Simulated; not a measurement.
# Geometry relaxation of TiSi63 (part 1 of 3)

- system: TiSi63 (defect cell, 64 atoms in the cell)
- method: DFT PBE, scalar-relativistic, plane waves, PAW, spin-polarised

The structure derives from a Materials Project entry.

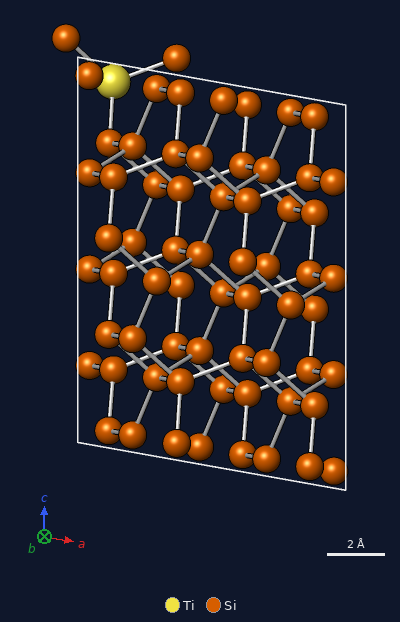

*The input geometry (ball-and-stick view of the cell of the calculation, along the b axis; bonded neighbours outside the cell are drawn too). An atom can appear more than once, as a periodic image.*

**Results in brief**

| quantity | value |
| --- | --- |
| outcome | converged |
| electrons treated | 264 |
| free energy | −42546.2441 eV |
| Fermi energy | 5.885 eV |
| net moment of the cell | 0.00 μB |
| integrated absolute moment | 0.00 μB |
| final volume | 1360.57 Å³ |
| largest force (length of the vector) at the end | 0.042 eV/Å |
| hardware | 4 threads of Arm Neoverse V2, 24 GiB of memory available, shared host |
| wall time | 50 s (CPU time 3.2 min) |
| peak memory | 1.8 GiB |

Warnings of the run: starting moments were lost or changed. The k-point mesh may be coarse for a cell of this size, so the results may not be converged.

**Input file**
```yaml
crystal:
  lattice:
    - [6.650888, 6.650889, 3.844771]
    - [-9.976333, 3.325444, 1.922386]
    - [3.325444, -9.976333, 9.611928]
  atoms:
    - { symbol: Ti, position: [0.1325356762, 0.9548726833, 0.9525995941], spin: 0.5 }
    - { symbol: Si, position: [0.384101, 0.7053, 0.7053] }
    - { symbol: Si, position: [0.134101, 0.7053, 0.2053] }
    - { symbol: Si, position: [0.634101, 0.4553, 0.4553] }
    - { symbol: Si, position: [0.884101, 0.2053, 0.2053] }
    - { symbol: Si, position: [0.384101, 0.4553, 0.9553] }
    - { symbol: Si, position: [0.634101, 0.2053, 0.7053] }
    - { symbol: Si, position: [0.134101, 0.4553, 0.4553] }
    - { symbol: Si, position: [0.384101, 0.2053, 0.2053] }
    - { symbol: Si, position: [0.134101, 0.2053, 0.7053] }
    - { symbol: Si, position: [0.884101, 0.9553, 0.4553] }
    - { symbol: Si, position: [0.634101, 0.9553, 0.9553] }
    - { symbol: Si, position: [0.884101, 0.7053, 0.7053] }
    - { symbol: Si, position: [0.384101, 0.9553, 0.4553] }
    - { symbol: Si, position: [0.634101, 0.7053, 0.2053] }
    - { symbol: Si, position: [0.884101, 0.4553, 0.9553] }
    - { symbol: Si, position: [0.115899, 0.5447, 0.0447] }
    - { symbol: Si, position: [0.365899, 0.2947, 0.7947] }
    - { symbol: Si, position: [0.615899, 0.0447, 0.5447] }
    - { symbol: Si, position: [0.115899, 0.2947, 0.2947] }
    - { symbol: Si, position: [0.3695046459, 0.0477353183, 0.0433312834], spin: 0.5 }
    - { symbol: Si, position: [0.115899, 0.0447, 0.5447] }
    - { symbol: Si, position: [0.865899, 0.7947, 0.2947] }
    - { symbol: Si, position: [0.615899, 0.7947, 0.7947] }
    - { symbol: Si, position: [0.865899, 0.5447, 0.5447] }
    - { symbol: Si, position: [0.365899, 0.7947, 0.2947] }
    - { symbol: Si, position: [0.615899, 0.5447, 0.0447] }
    - { symbol: Si, position: [0.1194363851, 0.7912882365, 0.7920866268], spin: 0.5 }
    - { symbol: Si, position: [0.365899, 0.5447, 0.5447] }
    - { symbol: Si, position: [0.865899, 0.2947, 0.7947] }
    - { symbol: Si, position: [0.615899, 0.2947, 0.2947] }
    - { symbol: Si, position: [0.865899, 0.0447, 0.0447] }
    - { symbol: Si, position: [0.0430890408, 0.1368318476, 0.9574606073], spin: 0.5 }
    - { symbol: Si, position: [0.2947, 0.884101, 0.7053] }
    - { symbol: Si, position: [0.5447, 0.634101, 0.4553] }
    - { symbol: Si, position: [0.0447, 0.884101, 0.2053] }
    - { symbol: Si, position: [0.2947, 0.634101, 0.9553] }
    - { symbol: Si, position: [0.0447, 0.634101, 0.4553] }
    - { symbol: Si, position: [0.7947, 0.384101, 0.2053] }
    - { symbol: Si, position: [0.5447, 0.384101, 0.7053] }
    - { symbol: Si, position: [0.7947, 0.134101, 0.4553] }
    - { symbol: Si, position: [0.2947, 0.384101, 0.2053] }
    - { symbol: Si, position: [0.5447, 0.134101, 0.9553] }
    - { symbol: Si, position: [0.0447, 0.384101, 0.7053] }
    - { symbol: Si, position: [0.2947, 0.134101, 0.4553] }
    - { symbol: Si, position: [0.7947, 0.884101, 0.7053] }
    - { symbol: Si, position: [0.5447, 0.884101, 0.2053] }
    - { symbol: Si, position: [0.7947, 0.634101, 0.9553] }
    - { symbol: Si, position: [0.2053, 0.615899, 0.7947] }
    - { symbol: Si, position: [0.4553, 0.365899, 0.5447] }
    - { symbol: Si, position: [0.7053, 0.115899, 0.2947] }
    - { symbol: Si, position: [0.2053, 0.365899, 0.0447] }
    - { symbol: Si, position: [0.4553, 0.115899, 0.7947] }
    - { symbol: Si, position: [0.2053, 0.115899, 0.2947] }
    - { symbol: Si, position: [0.9566080853, 0.8674931247, 0.0441087103], spin: 0.5 }
    - { symbol: Si, position: [0.7053, 0.865899, 0.5447] }
    - { symbol: Si, position: [0.9553, 0.615899, 0.2947] }
    - { symbol: Si, position: [0.4553, 0.865899, 0.0447] }
    - { symbol: Si, position: [0.7053, 0.615899, 0.7947] }
    - { symbol: Si, position: [0.2053, 0.865899, 0.5447] }
    - { symbol: Si, position: [0.4553, 0.615899, 0.2947] }
    - { symbol: Si, position: [0.9553, 0.365899, 0.5447] }
    - { symbol: Si, position: [0.7053, 0.365899, 0.0447] }
    - { symbol: Si, position: [0.9553, 0.115899, 0.7947] }
magnetization:
  spin_polarized: true
basis:
  ecutwfc: 420
  fft_grid_basis: typed
kpoints:
  mp_grid: { grid: [1, 1, 1] }
hamiltonian:
  xc: pbe
  pseudopotentials: { kind: paw }
scf:
  occupations: { method: gaussian, width: 0.05 }
output:
  forces: true
  stress: false
  eigenvalues: false
  bader: false
  write_density: false
  volumetric_format: npy
  populations: true
relax:
  adjacent_minimum: "off"
  max_steps: 30
  f_tol: 0.05
```

Run as:
```bash
dft run input.yaml --threads 4 --pin off --max-ram 10240MiB --backend cpu --events-out ev --progress --plain --runs-dir out
```

**Output**
```
settings of this run that can trade accuracy for cost: output.eigenvalues: false. Do not mix this run's numbers with those of runs without the same settings; the input reference describes each key
Engine: dft, aarch64-unknown-linux-gnu
Pseudopotentials: kind: paw
Pseudopotential: Ti, paw, valence charge 12, recommended cutoff 420 eV (normal), Ti.paw
Pseudopotential: Si, paw, valence charge 4, recommended cutoff 420 eV (normal), Si.paw
Functional definition: PBE
  parameter kappa = 0.804
  parameter beta = 0.06672455060314922
  exchange = pbe_x(kappa = kappa, mu = beta*pi^2/3)
  correlation = pbe_c(beta = beta)
Crystal: 64 atoms, lattice volume = 1360.567 Å³
Basis set: ecut = 420 eV, 26559 PW (Γ), exchange–correlation on 144×144×192 points (8 copies of the dense FFT grid, shifted against one another)
Bands: 198, of which v1, the nominal top of the filled ones, is band 132 counted from 1 (131 counted from 0)
Symmetry: 1 space group operations
Space group: P1 (ITA 1), of the structure as read, at distance tolerance 1.1e-4 Å
Magnetic group: BNS 1.1 (UNI 1), of the structure as read, at distance tolerance 1.1e-4 Å
k-points: 1
Non-local potential: Ti, projectors of the file, l = 0: 3, l = 1: 2, l = 2: 3, l = 3: 1
Non-local potential: Si, projectors of the file, l = 0: 2, l = 1: 2, l = 2: 2
PAW form: soft (Blöchl's): semilocal exchange-correlation on the pseudo side does not see the compensation charge
PAW one-centre angular grid: Ti, 590 points (default); XC on 64 Gauss nodes
PAW one-centre angular grid: Si, 110 points (default); XC on 64 Gauss nodes
Initial density: superposition of atomic densities (chi_scale 0.1, normalization cell)
Starting moments: Σ|m| = 2.5 μB on 5 of 64 sites
Initial wavefunctions: pseudopotential atomic-orbital guess
Functional: x = pbe(κ = 0.804, μ = 0.2195149727645171), c = pbe(β = 0.06672455060314922)
SCF iter   1: F=—  HF=-42542.361733 eV  |F-HF|=—  |Δ(HF+E_count)|=         —  Δρ=2.29e-2 (↑2.27e-2 ↓2.29e-2)  dr2=2.80e1  dr2_m=1.05e-1  M=0.000 μB ∫|m|=0.886 μB  β_m=0.30  ethr=3.10e-3  ⟨swp⟩=6.5  Hψ=1824  notcnv=0  defer=48
Mixer restart at iter 1: flushing history
preconditioner: auto → Resta (q_TF=auto, 2.076 Å⁻¹)  ε∞=5.3  [insulator: Δε(μ)=0.480 eV  Ē_g=7.724 eV  σ=0.050 eV  W_gap=1.00  n_scr=204 (ndim 8)  ℏωp=16.1 eV  f_vac=0.000  D(μ)=0.00/eV (n_scr^D=0)  ε∞_Penn≈5.3]
spin=Collinear: Resta preconditioning applied to the charge; magnetization (m = ρ↑ − ρ↓) channel mixes plain (no charge-response kernel on spin).
SCF iter   2: F=—  HF=-42543.692168 eV  |F-HF|=—  |Δ(HF+E_count)|=    1.33e0  Δρ=1.73e-2 (↑1.68e-2 ↓1.73e-2)  dr2=1.61e1  dr2_m=6.03e-2  M=0.000 μB ∫|m|=0.722 μB  β_m=0.65  ethr=3.10e-3  ⟨swp⟩=2.0  Hψ=460  notcnv=0  defer=54
SCF iter   3: F=—  HF=-42545.528124 eV  |F-HF|=—  |Δ(HF+E_count)|=    1.84e0  Δρ=3.33e-3 (↑3.33e-3 ↓2.68e-3)  dr2=7.60e-1  dr2_m=2.54e-3  M=0.000 μB ∫|m|=0.227 μB  β_m=0.61  ethr=3.10e-3  ⟨swp⟩=4.0  Hψ=678  notcnv=0  defer=123
SCF iter   4: F=—  HF=-42545.625926 eV  |F-HF|=—  |Δ(HF+E_count)|=   9.78e-2  Δρ=1.15e-3 (↑1.14e-3 ↓1.15e-3)  dr2=8.55e-2  dr2_m=1.11e-3  M=0.000 μB ∫|m|=0.170 μB  β_m=0.76  ethr=2.88e-4  ⟨swp⟩=3.5  Hψ=745  notcnv=0  defer=120
SCF iter   5: F=—  HF=-42545.730307 eV  |F-HF|=—  |Δ(HF+E_count)|=         —  Δρ=6.90e-4 (↑6.90e-4 ↓4.07e-4)  dr2=1.76e-2  dr2_m=1.33e-3  M=0.000 μB ∫|m|=0.056 μB  β_m=0.76  ethr=3.24e-5  ⟨swp⟩=2.0  Hψ=670  notcnv=0  defer=120
SCF iter   6: F=—  HF=-42545.745525 eV  |F-HF|=—  |Δ(HF+E_count)|=   1.52e-2  Δρ=2.20e-4 (↑2.01e-4 ↓2.20e-4)  dr2=2.42e-3  dr2_m=1.78e-4  M=0.000 μB ∫|m|=0.025 μB  β_m=0.88  ethr=6.67e-6  ⟨swp⟩=2.0  Hψ=669  notcnv=0  defer=120
SCF iter   7: F=—  HF=-42545.750069 eV  |F-HF|=—  |Δ(HF+E_count)|=   4.54e-3  Δρ=4.70e-5 (↑4.70e-5 ↓4.03e-5)  dr2=3.43e-4  dr2_m=7.30e-7  M=0.000 μB ∫|m|=0.004 μB  β_m=0.83  ethr=9.18e-7  ⟨swp⟩=2.0  Hψ=653  notcnv=0  defer=120
SCF iter   8: F=—  HF=-42545.750196 eV  |F-HF|=—  |Δ(HF+E_count)|=   1.27e-4  Δρ=1.39e-5 (↑1.39e-5 ↓1.27e-5)  dr2=1.69e-5  dr2_m=1.75e-7  M=0.000 μB ∫|m|=0.002 μB  β_m=0.92  ethr=1.30e-7  ⟨swp⟩=2.0  Hψ=659  notcnv=0  defer=120
SCF iter   9: F=-42545.750228 eV  HF=-42545.750228 eV  |F-HF|=8.24e-7  |Δ(HF+E_count)|=   3.14e-5  Δρ=3.70e-6 (↑3.64e-6 ↓3.70e-6)  dr2=1.71e-6  dr2_m=6.73e-9  M=0.000 μB ∫|m|=0.000 μB  ethr=6.38e-9  ⟨swp⟩=1.5  Hψ=1057  notcnv=0
WARN: the starting moments were not kept: the SCF closed with an absolute magnetisation of 4.4e-4 μB, where they sum to 2.5 μB in size (5 sites). That is at most 0.1 of that sum. Measured as dr2_m measures the in/out step, that magnetisation stands 2.4e-9 eV from none, at or under the dr2_threshold of 6.3e-5 eV: it is no larger than a step whose dr2_m would equal this threshold. The system may hold no moment; this SCF shows only that its start led to no more than that. To try another start: raise the starting moments (crystal.atoms[].spin, magnetization.per_species, magnetization.initial_magnetization, or on a non-collinear deck that types none of these the spinor_matrix: blocks that start its atoms; where the total moment is fixed, keep their sum and leave initial_magnetization as it is; typed ones take the place of any that the run laid by itself, positive ones on a crystal's lanthanoids without a Hubbard term where scf.initial_density.shell_occupations: [] is typed) or, if the notice of its spin-set hold's release reads "site moments contracting" or "site moments show no strong build", lengthen the hold (scf.mixing.spin_hold: { on: { confirm: 4 } }). Each may lead to a state that holds a moment. A second SCF, from the converged charge density, with the starting moments and any scf.initial_density.shell_occupations laid on it anew, would have followed, and was not run: the deck does not ask for one (magnetization.retry_lost_moments is false, the default). To let it run, set magnetization.retry_lost_moments: true and run the deck again, where that key's refused combinations let it; where memory then withholds it, that run's warning says so.
SCF 1 converged in 9 iterations: F = -42545.750228 eV  dr2 = 1.71e-6
  greatest PAW one-centre occupation: 0.999 electrons in one spin orbital (limit 2), on the Ti atom at site 0 (counted from 0), in its partial waves of l = 0
relax step   1: F+E_penalty+E_count = -42545.75022833 eV  Δ(F+E_penalty+E_count) = +0.000e0 eV  max|allowed force component| = 1.743e0 eV/Å  Δτ_max = 0.0000 Å  (9 SCF iters, dr2 threshold 6.25e-5 eV, accepted)
Initial density: handed on by an earlier stage of this run
Starting moments: Σ|m| = 2.5 μB on 5 of 64 sites; this step starts from the density that it was given
Initial wavefunctions: those handed on with the density
iter 1 solved again at ethr=1.35e-4 eV; its pass at ethr=3.10e-3 eV (dr2=3.56e-1 eV) is discarded
SCF iter   1: F=—  HF=-42546.146112 eV  |F-HF|=—  |Δ(HF+E_count)|=         —  Δρ=2.28e-3 (↑2.25e-3 ↓2.28e-3)  dr2=3.67e-1  dr2_m=3.37e-3  M=0.000 μB ∫|m|=0.079 μB  β_m=0.30  ethr=1.35e-4  ⟨swp⟩=2.0  Hψ=1118  notcnv=0  defer=120
preconditioner: auto → Resta (q_TF=auto, 2.076 Å⁻¹)  ε∞=5.5  [insulator: Δε(μ)=1.015 eV  Ē_g=7.605 eV  σ=0.050 eV  W_gap=1.00  n_scr=204 (ndim 8)  ℏωp=16.1 eV  f_vac=0.000  D(μ)=0.00/eV (n_scr^D=0)  ε∞_Penn≈5.5]
spin=Collinear: Resta preconditioning applied to the charge; magnetization (m = ρ↑ − ρ↓) channel mixes plain (no charge-response kernel on spin).
SCF iter   2: F=—  HF=-42546.185820 eV  |F-HF|=—  |Δ(HF+E_count)|=   3.97e-2  Δρ=1.56e-3 (↑1.51e-3 ↓1.56e-3)  dr2=1.23e-1  dr2_m=1.83e-3  M=0.000 μB ∫|m|=0.063 μB  β_m=0.50  ethr=1.35e-4  ⟨swp⟩=3.0  Hψ=428  notcnv=0  defer=120
SCF iter   3: F=—  HF=-42546.198600 eV  |F-HF|=—  |Δ(HF+E_count)|=   1.28e-2  Δρ=5.01e-4 (↑4.75e-4 ↓5.01e-4)  dr2=9.24e-3  dr2_m=2.05e-4  M=0.000 μB ∫|m|=0.029 μB  β_m=0.59  ethr=4.67e-5  ⟨swp⟩=2.0  Hψ=440  notcnv=0  defer=120
SCF iter   4: F=—  HF=-42546.200444 eV  |F-HF|=—  |Δ(HF+E_count)|=   1.84e-3  Δρ=1.09e-4 (↑1.09e-4 ↓8.61e-5)  dr2=8.97e-4  dr2_m=8.93e-6  M=0.000 μB ∫|m|=0.010 μB  β_m=0.76  ethr=3.50e-6  ⟨swp⟩=2.0  Hψ=670  notcnv=0  defer=120
SCF iter   5: F=—  HF=-42546.200661 eV  |F-HF|=—  |Δ(HF+E_count)|=   2.17e-4  Δρ=2.97e-5 (↑2.14e-5 ↓2.97e-5)  dr2=6.11e-5  dr2_m=9.01e-7  M=0.000 μB ∫|m|=0.004 μB  β_m=0.77  ethr=3.40e-7  ⟨swp⟩=2.0  Hψ=660  notcnv=0  defer=120
SCF iter   6: F=-42546.200675 eV  HF=-42546.200673 eV  |F-HF|=2.02e-6  |Δ(HF+E_count)|=   1.22e-5  Δρ=9.81e-6 (↑7.41e-6 ↓9.81e-6)  dr2=7.36e-6  dr2_m=1.14e-7  M=0.000 μB ∫|m|=0.002 μB  ethr=2.31e-8  ⟨swp⟩=2.0  Hψ=1064  notcnv=0
the starting moments were not kept: the SCF closed with an absolute magnetisation of 1.7e-3 μB, where they sum to 2.5 μB in size (5 sites). That is at most 0.1 of that sum. Measured as dr2_m measures the in/out step, that magnetisation stands 1.5e-7 eV from none, at or under the dr2_threshold of 1.0e-4 eV: it is no larger than a step whose dr2_m would equal this threshold.
SCF 2 converged in 6 iterations: F = -42546.200675 eV  dr2 = 7.36e-6
relax step   2: F+E_penalty+E_count = -42546.20067482 eV  Δ(F+E_penalty+E_count) = -4.504e-1 eV  max|allowed force component| = 2.074e-1 eV/Å  Δτ_max = 0.1425 Å  (6 SCF iters, dr2 threshold 1.00e-4 eV, accepted)
SCF iter   1: F=—  HF=-42546.231613 eV  |F-HF|=—  |Δ(HF+E_count)|=         —  Δρ=1.20e-3 (↑1.20e-3 ↓1.15e-3)  dr2=3.45e-2  dr2_m=1.65e-3  M=0.000 μB ∫|m|=0.023 μB  β_m=0.65  ethr=2.76e-4  ⟨swp⟩=5.0  Hψ=1116  notcnv=0  defer=118
preconditioner: auto → Resta (q_TF=auto, 2.076 Å⁻¹)  ε∞=5.5  [insulator: Δε(μ)=0.968 eV  Ē_g=7.579 eV  σ=0.050 eV  W_gap=1.00  n_scr=204 (ndim 8)  ℏωp=16.1 eV  f_vac=0.000  D(μ)=0.00/eV (n_scr^D=0)  ε∞_Penn≈5.5]
spin=Collinear: Resta preconditioning applied to the charge; magnetization (m = ρ↑ − ρ↓) channel mixes plain (no charge-response kernel on spin).
SCF iter   2: F=—  HF=-42546.236903 eV  |F-HF|=—  |Δ(HF+E_count)|=   5.29e-3  Δρ=4.91e-4 (↑4.84e-4 ↓4.91e-4)  dr2=5.63e-3  dr2_m=2.83e-4  M=0.000 μB ∫|m|=0.013 μB  β_m=0.65  ethr=1.31e-5  ⟨swp⟩=2.0  Hψ=586  notcnv=0  defer=118
SCF iter   3: F=—  HF=-42546.238296 eV  |F-HF|=—  |Δ(HF+E_count)|=   1.39e-3  Δρ=5.82e-5 (↑5.65e-5 ↓5.82e-5)  dr2=1.70e-4  dr2_m=2.31e-6  M=0.000 μB ∫|m|=0.004 μB  β_m=0.73  ethr=2.13e-6  ⟨swp⟩=2.0  Hψ=659  notcnv=0  defer=118
SCF iter   4: F=—  HF=-42546.238354 eV  |F-HF|=—  |Δ(HF+E_count)|=   5.79e-5  Δρ=1.75e-5 (↑1.75e-5 ↓1.60e-5)  dr2=2.04e-5  dr2_m=2.02e-7  M=0.000 μB ∫|m|=0.002 μB  β_m=0.87  ethr=6.44e-8  ⟨swp⟩=2.0  Hψ=658  notcnv=0  defer=118
SCF iter   5: F=—  HF=-42546.238363 eV  |F-HF|=—  |Δ(HF+E_count)|=   8.67e-6  Δρ=4.59e-6 (↑4.59e-6 ↓4.06e-6)  dr2=2.52e-6  dr2_m=1.43e-8  M=0.000 μB ∫|m|=0.000 μB  β_m=0.93  ethr=7.73e-9  ⟨swp⟩=2.0  Hψ=658  notcnv=0  defer=118
SCF iter   6: F=-42546.238362 eV  HF=-42546.238364 eV  |F-HF|=2.13e-6  |Δ(HF+E_count)|=   1.45e-6  Δρ=4.19e-6 (↑4.19e-6 ↓3.76e-6)  dr2=2.56e-6  dr2_m=1.23e-9  M=0.000 μB ∫|m|=0.000 μB  ethr=9.54e-10  ⟨swp⟩=2.0  Hψ=1076  notcnv=0
the starting moments were not kept: the SCF closed with an absolute magnetisation of 1.8e-4 μB, where they sum to 2.5 μB in size (5 sites). That is at most 0.1 of that sum. Measured as dr2_m measures the in/out step, that magnetisation stands 1.9e-9 eV from none, at or under the dr2_threshold of 2.7e-6 eV: it is no larger than a step whose dr2_m would equal this threshold.
SCF 3 converged in 6 iterations: F = -42546.238362 eV  dr2 = 2.56e-6
relax step   3: F+E_penalty+E_count = -42546.23836185 eV  Δ(F+E_penalty+E_count) = -3.769e-2 eV  max|allowed force component| = 8.014e-2 eV/Å  Δτ_max = 0.0548 Å  (6 SCF iters, dr2 threshold 2.69e-6 eV, accepted)
SCF iter   1: F=—  HF=-42546.242100 eV  |F-HF|=—  |Δ(HF+E_count)|=         —  Δρ=5.97e-4 (↑5.97e-4 ↓5.76e-4)  dr2=8.11e-3  dr2_m=4.57e-4  M=0.000 μB ∫|m|=0.010 μB  β_m=0.65  ethr=2.77e-5  ⟨swp⟩=3.0  Hψ=754  notcnv=0  defer=118
preconditioner: auto → Resta (q_TF=auto, 2.076 Å⁻¹)  ε∞=5.5  [insulator: Δε(μ)=0.965 eV  Ē_g=7.580 eV  σ=0.050 eV  W_gap=1.00  n_scr=204 (ndim 8)  ℏωp=16.1 eV  f_vac=0.000  D(μ)=0.00/eV (n_scr^D=0)  ε∞_Penn≈5.5]
spin=Collinear: Resta preconditioning applied to the charge; magnetization (m = ρ↑ − ρ↓) channel mixes plain (no charge-response kernel on spin).
SCF iter   2: F=—  HF=-42546.243716 eV  |F-HF|=—  |Δ(HF+E_count)|=   1.62e-3  Δρ=2.42e-4 (↑2.39e-4 ↓2.42e-4)  dr2=1.23e-3  dr2_m=7.77e-5  M=0.000 μB ∫|m|=0.006 μB  β_m=0.65  ethr=3.07e-6  ⟨swp⟩=2.0  Hψ=585  notcnv=0  defer=118
SCF iter   3: F=—  HF=-42546.244110 eV  |F-HF|=—  |Δ(HF+E_count)|=   3.94e-4  Δρ=3.15e-5 (↑3.08e-5 ↓3.15e-5)  dr2=5.03e-5  dr2_m=7.89e-7  M=0.000 μB ∫|m|=0.002 μB  β_m=0.75  ethr=4.66e-7  ⟨swp⟩=2.0  Hψ=660  notcnv=0  defer=118
SCF iter   4: F=—  HF=-42546.244129 eV  |F-HF|=—  |Δ(HF+E_count)|=   1.94e-5  Δρ=8.39e-6 (↑8.39e-6 ↓7.51e-6)  dr2=5.64e-6  dr2_m=3.24e-8  M=0.000 μB ∫|m|=0.001 μB  β_m=0.88  ethr=1.91e-8  ⟨swp⟩=2.0  Hψ=660  notcnv=0  defer=118
SCF iter   5: F=—  HF=-42546.244131 eV  |F-HF|=—  |Δ(HF+E_count)|=   1.53e-6  Δρ=2.27e-6 (↑2.26e-6 ↓2.27e-6)  dr2=7.65e-7  dr2_m=2.15e-9  M=0.000 μB ∫|m|=0.000 μB  β_m=0.90  ethr=2.14e-9  ⟨swp⟩=2.0  Hψ=658  notcnv=0  defer=118
SCF iter   6: F=—  HF=-42546.244131 eV  |F-HF|=—  |Δ(HF+E_count)|=   2.19e-7  Δρ=8.58e-7 (↑8.31e-7 ↓8.58e-7)  dr2=9.59e-8  dr2_m=2.34e-10  M=0.000 μB ∫|m|=0.000 μB  β_m=0.95  ethr=2.90e-10  ⟨swp⟩=2.0  Hψ=660  notcnv=0  defer=118
SCF iter   7: F=—  HF=-42546.244131 eV  |F-HF|=—  |Δ(HF+E_count)|=   9.24e-8  Δρ=7.83e-7 (↑7.56e-7 ↓7.83e-7)  dr2=1.05e-7  dr2_m=2.81e-11  M=0.000 μB ∫|m|=0.000 μB  β_m=0.98  ethr=3.63e-11  ⟨swp⟩=2.0  Hψ=660  notcnv=0  defer=118
SCF iter   8: F=-42546.244131 eV  HF=-42546.244131 eV  |F-HF|=1.60e-9  |Δ(HF+E_count)|=   2.57e-9  Δρ=1.19e-7 (↑1.19e-7 ↓1.10e-7)  dr2=2.60e-9  dr2_m=2.60e-12  M=0.000 μB ∫|m|=0.000 μB  ethr=3.63e-11  ⟨swp⟩=2.0  Hψ=960  notcnv=0
the starting moments were not kept: the SCF closed with an absolute magnetisation of 9.6e-6 μB, where they sum to 2.5 μB in size (5 sites). That is at most 0.1 of that sum. Measured as dr2_m measures the in/out step, that magnetisation stands 3.5e-12 eV from none, at or under the dr2_threshold of 1.0e-7 eV: it is no larger than a step whose dr2_m would equal this threshold.
SCF 4 converged in 8 iterations: F = -42546.244131 eV  dr2 = 2.60e-9
relax step   4: F+E_penalty+E_count = -42546.24413106 eV  Δ(F+E_penalty+E_count) = -5.769e-3 eV  max|allowed force component| = 4.199e-2 eV/Å  Δτ_max = 0.0288 Å  (8 SCF iters, accepted)
```
